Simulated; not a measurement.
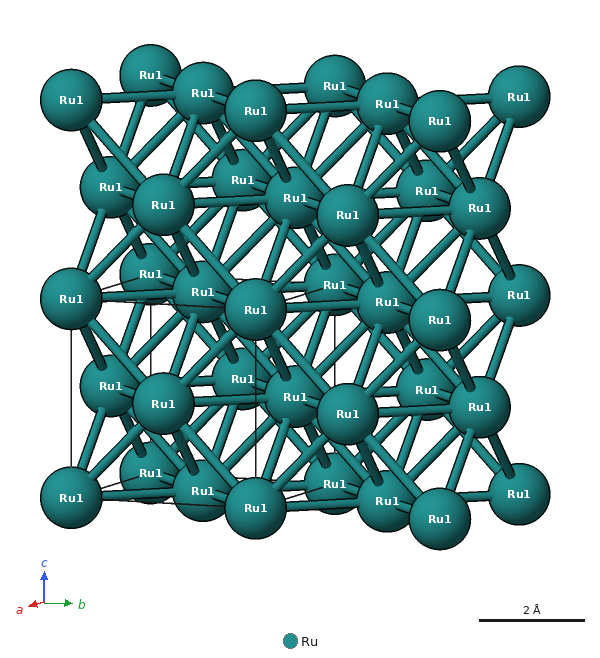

The starting point is a symmetric starting cell of Ru. A ball-and-stick model of the conventional cell (4 times the calculation's cell), repeated 1 × 2 × 2 with one cell outlined, seen slightly off an axis. Lengths and directions refer to the drawn axes.

Level of theory: DFT PBEsol, scalar-relativistic, plane waves, PAW. (plane-wave cutoff 420 eV; k-point mesh 18 × 18 × 16; occupations gaussian; smearing width 0.1 eV; no spin polarisation)

Now this is done to it. The cell is strained by +0.6 % along [1 1 −1] and +3.6 % across it (volume +8.1 %), the atoms keeping their fractional coordinates. No relaxation follows. The starting cell wasn't computed here and needn't be at equilibrium, so the pressure needn't be due to the change alone.

**What is the effect?**

The pressure is −31.5 GPa (not all of it need come from the change, since the unchanged cell can be under pressure at this level too). The principal stresses (compression positive) are −24.3 GPa along [1 1 −1] and −35.1 GPa across it. All forces vanish by symmetry. Some distances before and after: Ru–Ru 2.708 → 2.753 to 2.807 Å. The space group (tolerance 0.01 Å) goes from Fm-3m (No. 225) to R-3m (No. 166).

The changed structure in the same view:

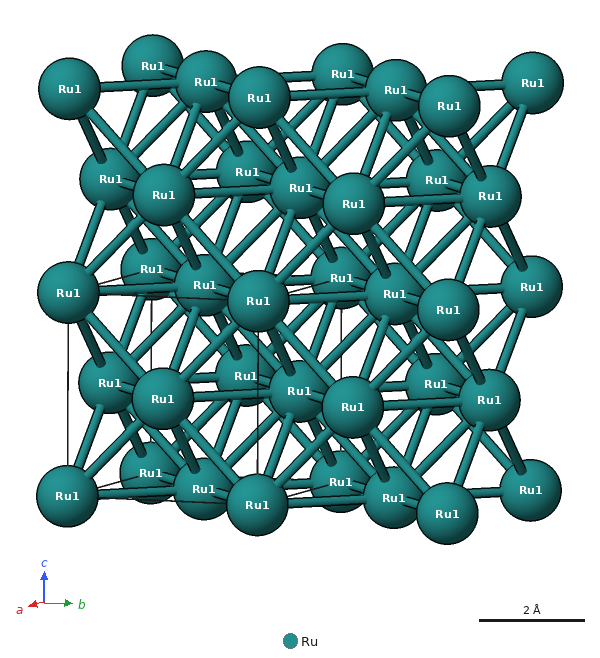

Timing: the PBEsol single point behind this took 38 s of wall time on one thread (processor not recorded). Launch command: `dft run input.yaml --threads 1 --pin off --max-ram 1331MiB --backend cpu --events-out ev --progress --plain --runs-dir out`. The program was a development build.
